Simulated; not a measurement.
## Electronic structure of CuO in real space

```cif
data_structure
_symmetry_space_group_name_H-M 'P 1'
_symmetry_Int_Tables_number 1
_cell_length_a 4.6893
_cell_length_b 3.4268
_cell_length_c 5.1321
_cell_angle_alpha 90.000
_cell_angle_beta 99.653
_cell_angle_gamma 90.000
_cell_volume 81.30
loop_
_atom_site_label
_atom_site_type_symbol
_atom_site_fract_x
_atom_site_fract_y
_atom_site_fract_z
_atom_site_occupancy
Cu1 Cu 0.25000 0.24680 0.00000 1
Cu2 Cu 0.75000 0.74680 0.00000 1
Cu3 Cu 0.25000 0.75320 0.50000 1
Cu4 Cu 0.75000 0.25320 0.50000 1
O1 O 0.48850 0.91710 0.25370 1
O2 O 0.98850 0.41710 0.25370 1
O3 O 0.48850 0.08290 0.75370 1
O4 O 0.98850 0.58290 0.75370 1
```

Space group Cc; not relaxed (largest force 0.8 eV/Å); computed pressure about 6 GPa in this cell.

These are results of Kohn-Sham DFT of a periodic cell, PBE, built-in PAW, not measurements.

In a PAW calculation such maps are meaningful between the atoms, not at the nuclei.

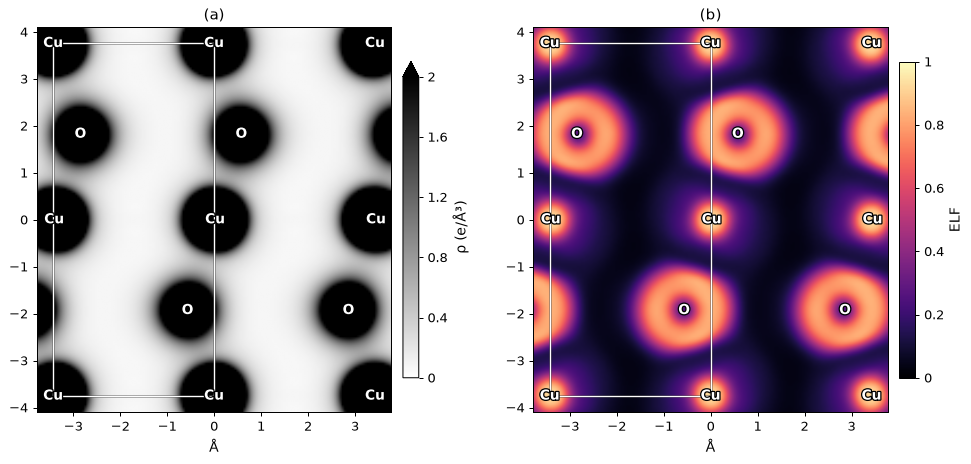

Figure 1. (a) valence pseudo-density; (b) ELF on the (101) plane of the conventional cell.

What does the map show?

The section cuts through Cu and O sites. Cu–O (1.91 Å): the density is about 0.71 e/Å³ at the midpoint; the ELF peaks at about 0.80 in the valence shell of O, 0.6 Å from its nucleus, and is about 0.20 at the midpoint: no localised pair shows between them. Cu–O (2.02 Å): ρ is about 0.54 e/Å³ halfway; the ELF peaks at about 0.85 in the valence shell of O, 0.6 Å from its nucleus, and is about 0.20 at the midpoint; no shared electron pair shows on this line. Between the atoms the lowest density in this plane is 0.06 e/Å³. The features right at Cu lie inside the PAW spheres, where the map follows smoothed inner orbitals and isn't to be read closely.

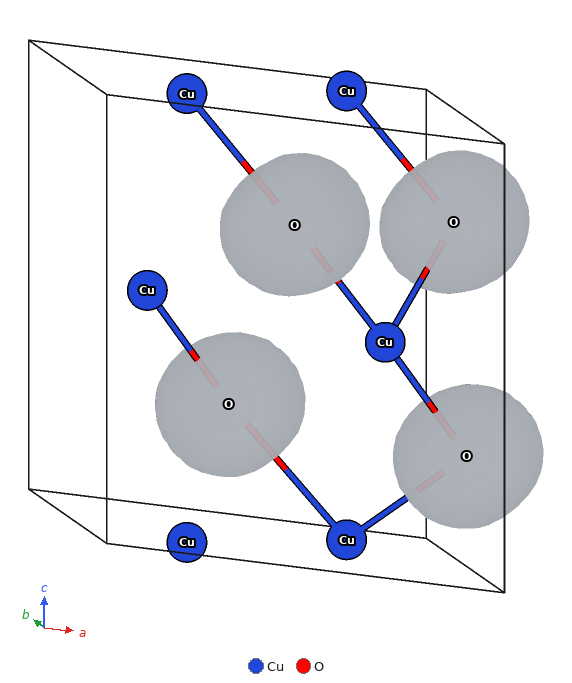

Figure 2. Isosurface of the ELF at 0.65 (grey), seen slightly off an axis. Only the valence region is drawn (cores and ρ < 0.01 e/Å³ removed). Sticks mark near contacts.

Identify the bonds, lone pairs and shells in this picture.

The surface consists of four regions wrapped around O (the valence shell of each), counted in one cell of 8 atoms. Regions shared between cells count once. Profiles from the grid: Cu–O (1.98 Å): the ELF peaks at about 0.85 in the valence shell of O, 0.6 Å from its nucleus, and is about 0.20 at the midpoint: no localised pair shows between them.

Does the calculation give a band gap?

It has no gap at the Fermi level in this calculation; for some compounds with open d or f shells that is a failure of the functional, or of the magnetic order tried, and not a property.

Run time: the run behind this (4 atoms in its input) took 29 s of wall time on 2 threads of Arm Neoverse V1, with a peak memory of 0.64 GiB. Command: `dft run input.yaml --threads 2 --pin off --max-ram 5632MiB --backend cpu --events-out ev --progress --plain --runs-dir out`. The host was shared, so the time is rough. The program was a development build.
